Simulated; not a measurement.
System: B₅W₂, space group R-3m (No. 166).

Structure:
```xyz
14
Lattice="-1.5394 -2.6663 0.0000 1.5394 -2.6663 0.0000 0.0000 1.7775 14.1323" Properties=species:S:1:pos:R:3 pbc="T T T"
B     0.0000   -0.1051    3.0940
B     0.0000   -1.8827   10.1601
B     0.0000   -1.8827    2.3003
B     0.0000   -3.6602    9.3665
B     0.0000   -0.1051    6.1818
B     0.0000   -1.8827   13.2480
B     0.0000   -0.1051   13.3447
B     0.0000   -3.6602    6.2786
B     0.0000   -0.1051    9.7633
B     0.0000   -3.6602    2.6971
W     0.0000   -0.1051    0.7877
W     0.0000   -1.8827    7.8539
W     0.0000   -1.8827    4.6065
W     0.0000   -3.6602   11.6727
```

Method: rigid opening of a crystal across a plane by lengthening cell vector c along the normal, one cut a cell, unrelaxed, by plane-wave density functional theory with PAW datasets, free energies less that of the undisturbed cell; scalar-relativistic. Level: PBEsol, no spin polarisation.

| setting | value |
| --- | --- |
| wave cutoff | 420 eV |
| k mesh | 14×14×3 |
| occupations | Gaussian |
| smearing width | 0.15 eV |
| k shift | (0, 0, 0) (mesh steps) |
| start | relaxed |
| height of the cut | 0 (fraction of cell vector c) |

Predict the separation energy and traction against opening. The opening takes the values −0.30, −0.15, 0.00, 0.25, 0.50, 0.75, 1.00, 1.50, 2.00, 3.00, 4.50, 6.00 Å.

The energy levels off at about 5490 mJ/m², the work of separating the two rigid halves, or 2740 mJ/m² for each new face on average. The energy rises on both sides of the starting structure, which is therefore the lowest of these points. The separation energy is 1174.8 mJ/m² at opening −0.30 Å and 5488.3 mJ/m² at 6.00 Å; the lowest computed point is at opening 0.00 Å (0.0 mJ/m²), and no other minimum shows. The traction goes from −89 GPa at opening −0.30 Å to 0 GPa at 6.00 Å, not monotonically, with a high of 45 GPa at 0.50 Å.

| opening (Å) | separation energy (mJ/m²) | traction (GPa) |
| --- | --- | --- |
| −0.30 | 1174.8 | −89 |
| −0.15 | 257.6 | −37 |
| 0.00 | 0.0 | 0 |
| 0.25 | 496.5 | 35 |
| 0.50 | 1539.1 | 45 |
| 0.75 | 2639.9 | 41 |
| 1.00 | 3553.3 | 32 |
| 1.50 | 4676.2 | 14 |
| 2.00 | 5151.5 | 6 |
| 3.00 | 5428.4 | 1 |
| 4.50 | 5483.2 | 0 |
| 6.00 | 5488.3 | 0 |

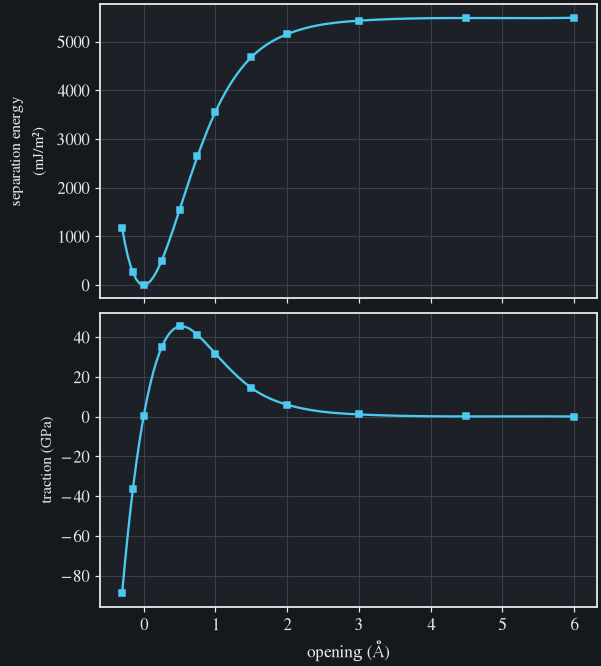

Time and hardware: 12 of the runs behind this (PBEsol single point; inputs of 14 atoms) took 8.8 to 24 s of wall time each (median 18 s), on 2 threads of AMD EPYC 9R45 (Zen 5). Launch command: `dft run input.yaml --threads 2 --pin off --max-ram 5120MiB --backend cpu --events-out ev --progress --plain --runs-dir out`. The hosts were shared with other jobs. The program was a development build.
